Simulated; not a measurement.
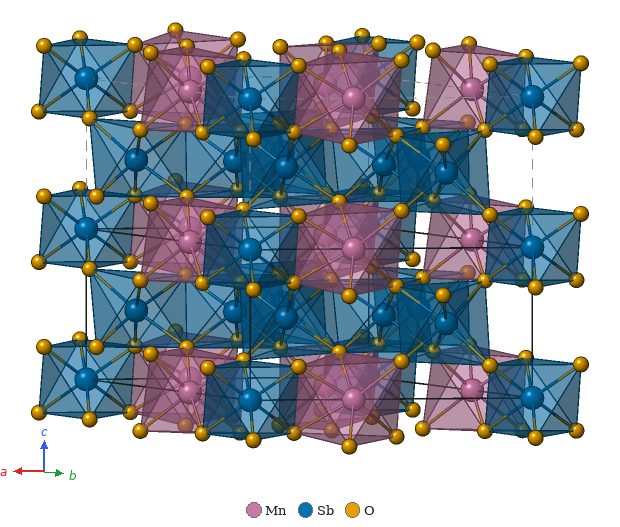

Polyhedra are drawn about Mn and Sb (bonds: Mn–O below 2.6 Å and O–Sb below 2.3 Å); other atoms are plain spheres.

MnSb2O6 (space group P321, No. 150): coordinates from a relaxation with DFT PBE, scalar-relativistic, plane waves, PAW.

Q: What figure surrounds each Mn or Sb atom, and what does it share with the other drawn polyhedra?

A: Mn: MnO6 octahedron, sharing corners with ten neighbours and a edge with one neighbour; Sb(1a): SbO6 octahedron, sharing edges with three neighbours and corners with six neighbours; Sb(2d): SbO6 octahedron, sharing corners with six neighbours and edges with three neighbours; Sb(3f): SbO6 octahedron, sharing corners with eight neighbours and edges with two neighbours.

Q: How do these polyhedra hang together as a whole?

A: They form a three-dimensional framework of corner- and edge-sharing octahedra.

Q: How far apart are the centres of linked polyhedra?

A: Centre to centre across a shared corner: 3.62 to 3.87 Å; across a shared edge: 3.12 to 3.29 Å.

Timing: the PBE cell relaxation behind this (27 atoms in its input) took 8.7 min of wall time on 4 threads of Intel Xeon 6975P-C (Granite Rapids), with a peak memory of 3.6 GiB. The host was shared with other jobs. The program was a development build.
